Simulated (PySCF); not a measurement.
# NbIr: 7 runs along one coordinate

System: NbIr (2 atoms in the cell).
Method: Kohn-Sham DFT of a periodic cell in Gaussian orbitals, PBEsol, DZVP-MOLOPT-SR/GTH-PBE, no spin polarisation (PySCF 2.14.0).

The 7 runs differ only in the geometry, by an even scaling of the cell at fixed fractional positions. The structure derives from an entry of the Crystallography Open Database.

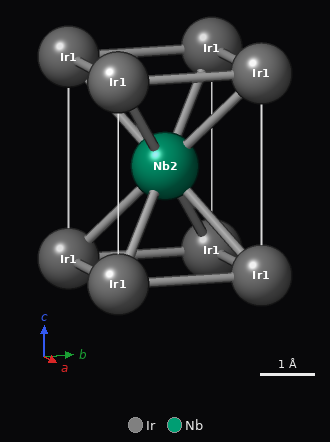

Figure 1. The structure of run 4 (ball-and-stick view of the cell of the calculation, seen at an oblique angle; atoms are numbered from 1 in the order of the input).

**The input of run 4**
```python
import json
import numpy as np
from pyscf.pbc import gto, scf, dft, df

cell = gto.Cell()
cell.basis = {'Ir': 'DZVP-MOLOPT-SR-GTH-q17', 'Nb': 'DZVP-MOLOPT-SR-GTH-q13'}
cell.pseudo = {'Ir': 'GTH-PBE-q17', 'Nb': 'GTH-PBE-q13'}
cell.fromfile('NbIr.cif')
cell.ke_cutoff = 103  # hartree
cell.exp_to_discard = 0.02
cell.precision = 1e-08
cell.space_group_symmetry = True
cell.symmorphic = False
cell.max_memory = 5040  # MB
cell.verbose = 4
cell.build()

res = {}
kpts = cell.make_kpts([2, 2, 2], space_group_symmetry=True, time_reversal_symmetry=True)
cell.space_group_symmetry = False  # the mesh holds the operations; no search on the supercells of the integral code
mf = dft.KRKS(cell, kpts, xc='pbesol')
mf = mf.multigrid_numint()
mf = mf.smearing(sigma=0.00183747, method='fermi')  # hartree
mf.conv_tol = 1e-07
mf.max_cycle = 60

mf.kernel()
res.update(converged=bool(mf.converged), e_tot=mf.e_tot, nelec=cell.nelectron, nao=cell.nao, mesh=list(map(int, cell.mesh)), a=cell.lattice_vectors().tolist(), coords=cell.atom_coords().tolist(),
           mo_energy=[np.real(x).tolist() for x in mf.mo_energy], mo_occ=[np.real(x).tolist() for x in mf.mo_occ])
res.update(e_free=mf.e_free, e_zero=mf.e_zero)
res.update(kpts=kpts.kpts_scaled_ibz.tolist(), weights=kpts.weights_ibz.tolist())
res['parts'] = {k: float(np.real(v)) for k, v in mf.scf_summary.items() if np.isscalar(v)}
json.dump(res, open('results.json', 'w'))
if not mf.converged:
    raise SystemExit('SCF not converged')

print('levels (eV)')
for i, kp in enumerate(res['kpts'][:40]):
    print('k %7.4f %7.4f %7.4f  ' % tuple(kp), ' '.join('%.3f' % (x * 27.211386) for x in res['mo_energy'][i][:20]))

mf = mf.to_khf()  # unfold to the whole mesh
kpts = mf.kpts
# Mulliken populations
dm, s = np.asarray(mf.make_rdm1()), np.asarray(mf.get_ovlp())
sites = cell.aoslice_by_atom()[:, 2:]
tot = np.einsum('kij,kji->i', dm, s).real / len(kpts)
res['mulliken'] = [cell.atom_charge(i) - tot[a0:a1].sum() for i, (a0, a1) in enumerate(sites)]
print('Mulliken charges', np.round(res['mulliken'], 5))
res['done'] = True
json.dump(res, open('results.json', 'w'))
```

**File NbIr.cif of run 4**
```
data_NbIr
_cell_length_a 2.85034744
_cell_length_b 2.85034744
_cell_length_c 3.86100000
_cell_angle_alpha 90.00000000
_cell_angle_beta 90.00000000
_cell_angle_gamma 90.00000000
_space_group_name_H-M_alt 'P1'
_space_group_name_Hall 'P 1'
_space_group_IT_number 1
loop_
_space_group_symop_operation_xyz
'x,y,z'
loop_
_atom_site_label
_atom_site_type_symbol
_atom_site_symmetry_multiplicity
_atom_site_Wyckoff_symbol
_atom_site_fract_x
_atom_site_fract_y
_atom_site_fract_z
_atom_site_occupancy
Ir1 Ir 1 a 0.0000000000 0.0000000000 0.0000000000 1
Nb1 Nb 1 a 0.5000000000 0.5000000000 0.5000000000 1
```

Command:
```bash
OMP_NUM_THREADS=4 python -u run.py > log
```

Run 6 has the same physical settings and fractional positions; its lattice vectors (Å) are:
```
   2.887856    0.000000    0.000000
   0.000000    2.887856    0.000000
   0.000000    0.000000    3.911808
```

**Results, with one run withheld**

```csv
run,volume per atom (Å³),"free energy per atom, from the lowest run given (meV)"
1,14.743,19.38
2,15.057,3.32
3,15.371,0.00
4,15.684,8.05
5,15.998,26.23
6,16.312,?
7,16.625,88.70
```

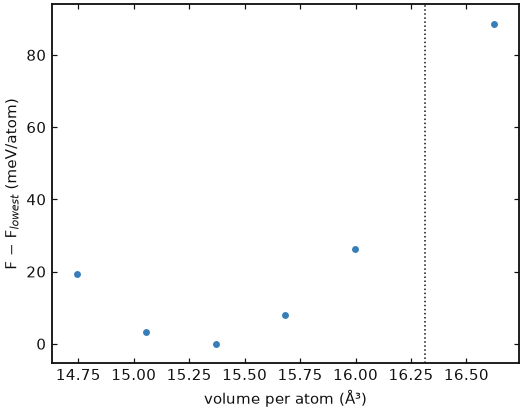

Figure 2. Free energy per atom of the runs given; the dotted line marks run 6.

Estimate the energy of run 6 from the others.

A cubic polynomial in V^(−2/3) (the Birch–Murnaghan form), fitted to the 6 runs given, misses them by at most 0.01 meV per atom. With x = V^(−2/3) − 0.16045 Å⁻², it reads F = 3.5673 − 4256.7 x + 1.172e+06 x² + 2.0895e+06 x³ (meV per atom). At run 6 it gives 53.49 meV per atom, and the run itself gives 53.45. The fit has its minimum at 15.300 Å³ per atom, where V d²F/dV² gives 290 GPa. Cell shape and fractional positions are held, so this is the stiffness under even scaling; the relaxed bulk modulus wasn't computed.

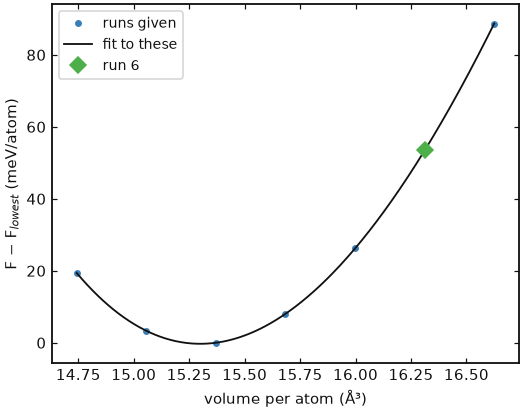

Figure 3. The fit and the withheld run.

**Output, shortened to warnings, some set-up lines, iterations and results (run 6)**
```
k-points in IBZ                         weights
[...]
cycle= 1 E= -160.500382809035  delta_E= 2.19  |g|= 5.74  |ddm|= 15.3
cycle= 2 E= -154.663867643425  delta_E= 5.84  |g|= 12.9  |ddm|=   33
cycle= 3 E= -161.273600118979  delta_E= -6.61  |g|= 4.46  |ddm|= 30.2
cycle= 4 E= -162.427052537603  delta_E= -1.15  |g|= 0.335  |ddm|= 6.46
cycle= 5 E= -162.424014555865  delta_E= 0.00304  |g|= 0.473  |ddm|= 1.45
cycle= 6 E= -162.431497912892  delta_E= -0.00748  |g|= 0.248  |ddm|= 0.523
cycle= 7 E= -162.434222511806  delta_E= -0.00272  |g|= 0.0918  |ddm|= 0.283
cycle= 8 E= -162.434640493342  delta_E= -0.000418  |g|= 0.00139  |ddm|= 0.133
cycle= 9 E= -162.434640005982  delta_E= 4.87e-07  |g|= 0.000155  |ddm|= 0.00528
cycle= 10 E= -162.434640069592  delta_E= -6.36e-08  |g|= 6.59e-05  |ddm|= 0.000519
    sigma = 0.00183747  Optimized mu = 0.801219441187  entropy = 0.0121292226308
nelec by numeric integration = 29.99999981864585
    Total E(T) = -162.434640089798  Free energy = -162.43466237688  E0 = -162.434651233339
Extra cycle  E= -162.434640089798  delta_E= -2.02e-08  |g|= 0.000215  |ddm|= 0.000434
converged SCF energy = -162.434640089798
levels (eV)
k  0.0000  0.0000  0.0000   -70.604 -35.081 -28.809 -28.809 -28.679 -9.967 -9.597 -9.597 12.656 15.414 15.639 18.988 18.988 20.244 20.749 22.703 24.887 25.463 25.594 25.594
k  0.0000  0.0000  0.5000   -70.603 -35.086 -28.808 -28.808 -28.668 -10.055 -9.604 -9.604 14.695 16.352 16.550 18.846 19.181 19.829 19.829 20.955 22.225 23.016 23.016 25.018
k  0.5000  0.0000 -0.0000   -70.594 -34.991 -29.019 -28.790 -28.654 -10.490 -9.897 -9.522 16.051 17.719 17.748 17.840 19.308 19.438 19.789 20.139 22.333 23.482 23.885 28.016
k  0.5000  0.0000  0.5000   -70.594 -34.986 -29.029 -28.790 -28.662 -10.455 -9.908 -9.518 14.797 15.794 18.545 18.598 18.878 20.867 21.479 22.204 22.519 24.618 25.461 25.646
k  0.5000  0.5000 -0.0000   -70.585 -34.896 -29.006 -29.006 -28.633 -10.346 -10.346 -9.783 15.266 15.365 16.034 16.034 22.141 23.071 23.841 23.841 25.368 25.368 25.398 27.034
k  0.5000  0.5000  0.5000   -70.585 -34.895 -29.004 -29.004 -28.638 -10.363 -10.363 -9.833 16.563 17.599 17.750 17.750 19.070 19.070 19.865 22.146 23.794 27.042 27.462 31.351
Mulliken charges [-0.40566  0.40566]
```

Notes: Points of doubt noted for this run: coarse mesh. Spin–orbit coupling is left out, which matters for Ir. The k-point mesh is coarse for a cell of this size, so the results may not be converged.

Time and hardware: 7 timed runs behind this (inputs of 2 atoms) took 35 to 38 s of wall time each (median 36 s), on 4 threads of Arm Neoverse V1. The hosts were shared with other jobs.
